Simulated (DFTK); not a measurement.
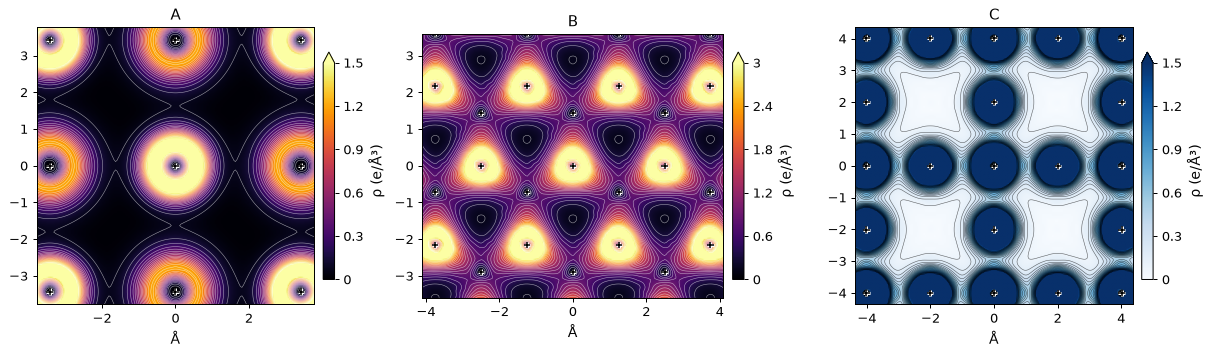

The valence charge density (pseudo) of 3 systems, each on a plane through atoms (crosses mark nuclei in the plane).

Method: DFTK, Kohn-Sham DFT of a periodic cell, PBE, dojo.nc.sr.PBE.v0_4_1.standard.upf.

System 1: BN, the (001) plane of the conventional cell. Space group P6₃/mmc; computed pressure about 5 GPa in this cell.

System 2: ScF₃, the (100) plane of the conventional cell. Space group Pm-3m; computed pressure about 3 GPa in this cell.

```xyz
4
Lattice="4.0125 0.0000 0.0000 0.0000 4.0125 0.0000 0.0000 0.0000 4.0125" Properties=species:S:1:pos:R:3 pbc="T T T"
Sc    0.0000    0.0000    0.0000
F     0.0000    0.0000    2.0062
F     0.0000    2.0062    0.0000
F     2.0062    0.0000    0.0000
```

System 3: RbBr, the (100) plane of the conventional cell. Space group Fm-3m.

```
Rb Br
1.0
     6.85400    0.00000    0.00000
     0.00000    6.85400    0.00000
     0.00000    0.00000    6.85400
Rb Br
4 4
Direct
  0.00000 0.00000 0.00000
  0.50000 0.50000 0.00000
  0.50000 0.00000 0.50000
  0.00000 0.50000 0.50000
  0.50000 0.00000 0.00000
  0.00000 0.50000 0.00000
  0.00000 0.00000 0.50000
  0.50000 0.50000 0.50000
```

**Which map belongs to which system?**

Panel A is system 3, RbBr: the plane holds Rb and Br. Rb–Br (3.43 Å): ρ at the midpoint is about 0.08 e/Å³. Panel B is system 1, BN: the plane holds N and B. B–N (1.44 Å): ρ is about 1.8 e/Å³ halfway. Panel C is system 2, ScF₃: the plane holds Sc and F. Sc–F (2.01 Å): ρ is about 0.62 e/Å³ halfway, with its minimum of 0.49 e/Å³ about 1.1 Å from Sc.

Run times: 3 timed runs behind this (PBE single point; inputs of 2 to 4 atoms) took 2.8 to 3.6 min of wall time each, on one thread of Intel Xeon Platinum 8259CL (Skylake/Cascade Lake) or Intel Xeon Platinum 8375C (Ice Lake). Launch command: `julia --threads=1 run.jl`. The hosts were shared, so the times are rough.
